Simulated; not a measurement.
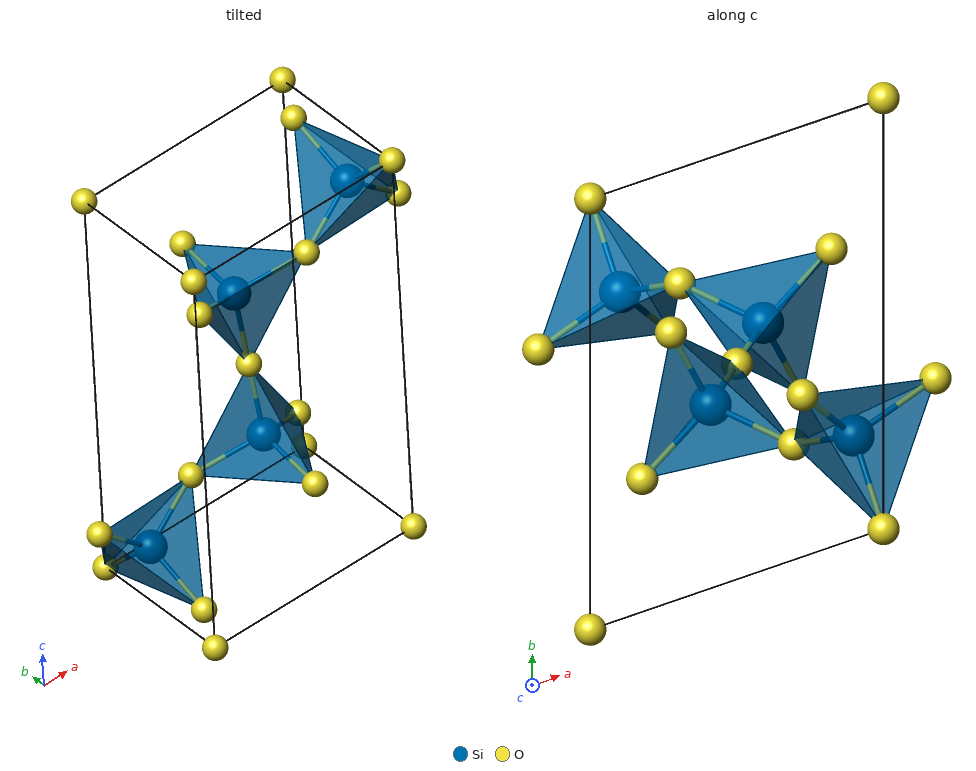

Crystal structure, polyhedral style, seen slightly off an axis and along the c axis. The conventional unit cell is outlined; an atom on or near a face, edge or corner is repeated at each equivalent position. A few atoms beyond the faces are included. Cell: a = 5.216 Å, b = 6.858 Å, c = 6.993 Å, α = 78.91°, β = 68.15°, γ = 68.45°.

Summary of the structure:

The formula is SiO$_{2}$. The structure has P-1 (No. 2) symmetry and a primitive triclinic lattice. With Z = 4, the cell contains 4 Si, 8 O. The polyhedra are SiO4 tetrahedra; they share corners. About every Si there are four O in a tetrahedral arrangement at about 1.6 Å. O is surrounded by two Si at about 1.6 Å. The bonds build a three-dimensional framework.

It goes back to a structure listed in the Materials Project. The cell was then strained or its atoms displaced on purpose. The atoms were relaxed in a fixed cell with the program, DFT LDA, scalar-relativistic, plane waves, PAW.

Run time: the LDA relaxation behind this (12 atoms in its input) took 5.1 min of wall time on 2 threads of Intel Xeon at 2.5 GHz (Skylake/Cascade Lake), with a peak memory of 0.99 GiB. The host was shared, so the time is rough. The program was a development build.
